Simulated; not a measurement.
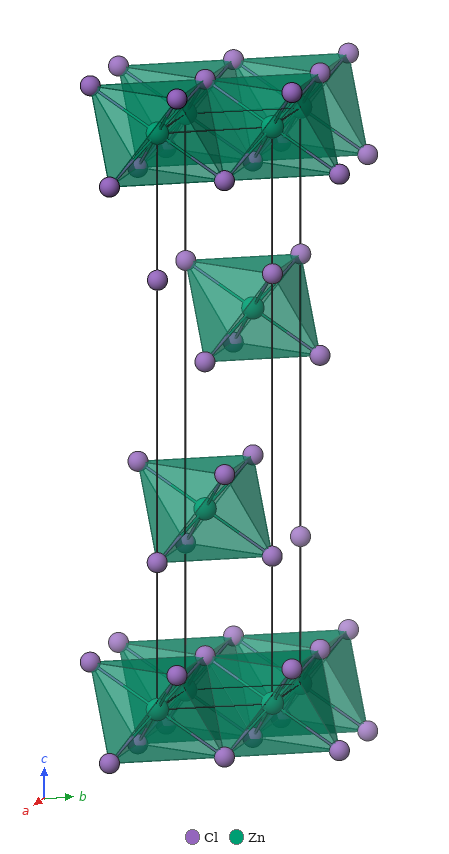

Shown here is a polyhedral view of the crystal, taken slightly off an axis. The box is the drawn cell (a repeat of the simulation cell); atoms on or close to its faces, edges and corners are drawn wherever they repeat. Some atoms of the next cells are drawn as well.

ZnCl₂, a = 3.535 Å, b = 3.605 Å, c = 17.427 Å, α = 90.00°, β = 90.00°, γ = 121.95°. Strictly the space group is P-1 (No. 2, within 0.01 Å). It is a distorted form of a rhombohedral (trigonal R) structure, space group R-3m (No. 166) within 0.25 Å: cadmium chloride (CdCl₂) type. The initial geometry was a structure as deposited in the Crystallography Open Database. The cell was then strained or its atoms displaced on purpose. The program was used for an electronic-structure calculation on it.

This one geometry was computed with an electronic-structure code (DFT, plane waves, PAW) at three levels of theory: HSE06, PBE and r2SCAN.

> Which level gives the highest pressure at this volume, and what does that say about its equilibrium volume?

Highest: PBE (3.1 GPa), which points to the largest equilibrium volume. Lowest, with the smallest volume: r2SCAN (1.1 GPa). Levels within 0.5 GPa of each other can't be told apart.

> How does the band gap change with the level of theory?

PBE: a gap of 4.22 eV, indirect; r2SCAN: a gap of 4.80 eV, indirect; HSE06: a gap of 5.75 eV, indirect.

> Collect the results in a table.

| level | cutoff (eV) | k-mesh of the run's cell | gap (eV) | pressure (GPa) |
| --- | --- | --- | --- | --- |
| HSE06 | 420 | 6×6×6 | 5.75 | 1.9 |
| PBE | 420 | 8×8×8 | 4.22 | 3.1 |
| r2SCAN | 500 | 8×8×8 | 4.80 | 1.1 |

Gaps are taken on the k-mesh or band path of each run.

Wall-clock times with 3 atoms in the input: PBE single point, 4.8 s; r2SCAN single point, 11 s; HSE06 single point, 1.9 min. They ran on 4 threads of Arm Neoverse V1. Launch command: `dft run input.yaml --threads 4 --pin off --max-ram 4608MiB --backend cpu --events-out ev --progress --plain --runs-dir out`. The times give a sense of scale, and aren't a controlled comparison. The hosts were shared, and the program was a development build.
